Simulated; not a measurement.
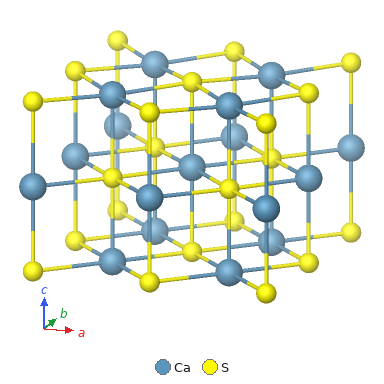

System: Cl on a slab of content CaS. The picture shows the clean slab (repeated in the plane, vacuum cut away).

The given structure:
```xyz
6
Lattice="3.9841 0.0000 0.0000 0.0000 3.9841 0.0000 0.0000 0.0000 22.6344" Properties=species:S:1:pos:R:3 pbc="T T T"
Ca    1.9921    1.9921    8.5001
S     0.0000    0.0000    8.5001
Ca    0.0000    0.0000   11.3102
S     1.9921    1.9921   11.2839
Ca    1.9921    1.9921   14.0403
S     0.0000    0.0000   14.1427
```

Input of one of the runs behind the figure:
```
crystal:
  lattice:
    - [3.9841027612, 0.0, 0.0]
    - [0.0, 3.9841027612, 0.0]
    - [0.0, 0.0, 24.6343721588]
  atoms:
    - { symbol: Ca, position: [0.5, 0.5, 0.3450463419] }
    - { symbol: S, position: [0.0, 0.0, 0.3450463419] }
    - { symbol: Ca, position: [0.0, 0.0, 0.4591181133] }
    - { symbol: S, position: [0.5, 0.5, 0.4580531075] }
    - { symbol: Ca, position: [0.5, 0.5, 0.569950319] }
    - { symbol: S, position: [0.0, 0.0, 0.5741060627] }
    - { symbol: Cl, position: [1.0, 0.5, 0.6487984473], spin: 1.0 }
basis:
  ecutwfc: 420
kpoints:
  mp_grid: { grid: [7, 7, 1] }
hamiltonian:
  xc: pbesol
scf:
  occupations: { method: gaussian, width: 0.05 }
output:
  forces: true
  eigenvalues: true
  populations: true
magnetization:
  spin_polarized: true
relax:
  adjacent_minimum: "off"
  f_tol: 0.03
  max_steps: 70
  constraints: [{ sites: [0, 1] }]
efield:
  axis: 3
  dipole_correction: true
```

Computed with an electronic-structure code: adsorption at several starting sites on a slab cut from the named crystal, one adsorbate a surface cell, the lower planes held, the adsorption energy counts from the clean slab and the free, spin-polarised adsorbate, negative where bound, plane waves with PAW datasets, Γ-centred k mesh. Level: PBEsol, collinear spin.

crystal formula CaS; crystal space group number 225; Miller index h 1; Miller index k 0; Miller index l 0; top plane CaS; bottom plane CaS; planes 3; surface cell (1, 1); slab thickness as cut 5.63 Å; vacuum 17 Å; surface area 15.87 Å²; wave cutoff 420 eV; k mesh 7×7×1; occupations Gaussian; smearing width 0.05 eV; boundary dipole corrected; adsorbate Cl.

Sites are named by a rule of distances and placed in fractions of the cell vectors a and b; the slab's top layers relax too; key: 1 = top site at (0.00, 0.00); 2 = hollow site at (0.00, 0.50); 3 = bridge site at (0.75, 0.25).

Describe the result: the adsorption energy of each starting site.

The adsorbate slid sideways from no. 3 (by 0.4 Å). Among these starts the lowest is no. 3, at −1.808 eV; the next, no. 2, is 0.101 eV higher.

```json
{"starting site": "no. 1", "adsorption energy (eV)": "-1.456", "height over highest slab atom (Å)": "2.051", "lateral move (Å)": "0.00", "dipole change (e Å)": "-0.187"}
{"starting site": "no. 2", "adsorption energy (eV)": "-1.707", "height over highest slab atom (Å)": "1.897", "lateral move (Å)": "0.00", "dipole change (e Å)": "-0.231"}
{"starting site": "no. 3", "adsorption energy (eV)": "-1.808", "height over highest slab atom (Å)": "2.025", "lateral move (Å)": "0.42", "dipole change (e Å)": "-0.203"}
```

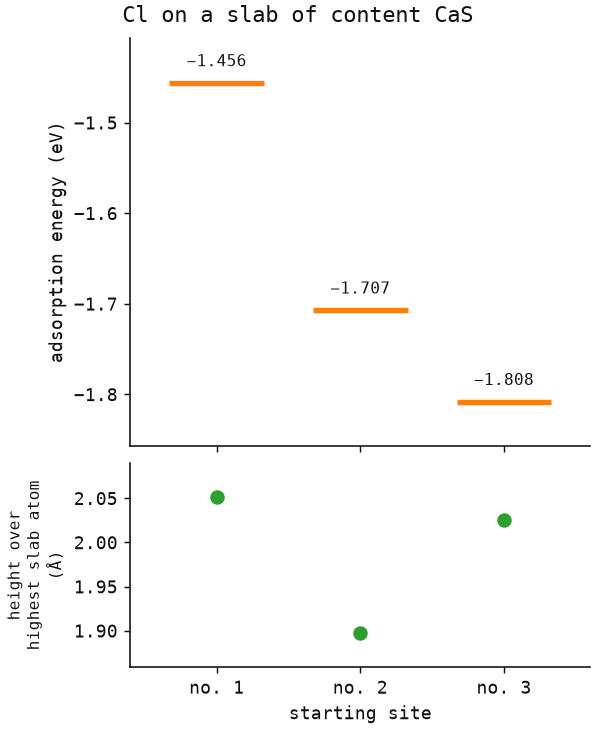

Note: a crossing between the sampled k points may be missed; odd k mesh can miss points on the zone edge.

Timing: 4 timed runs behind this (PBEsol relaxation; inputs of 6 to 7 atoms) took 36 s to 5.1 min of wall time each, on one thread (processor not recorded). The program was a development build.
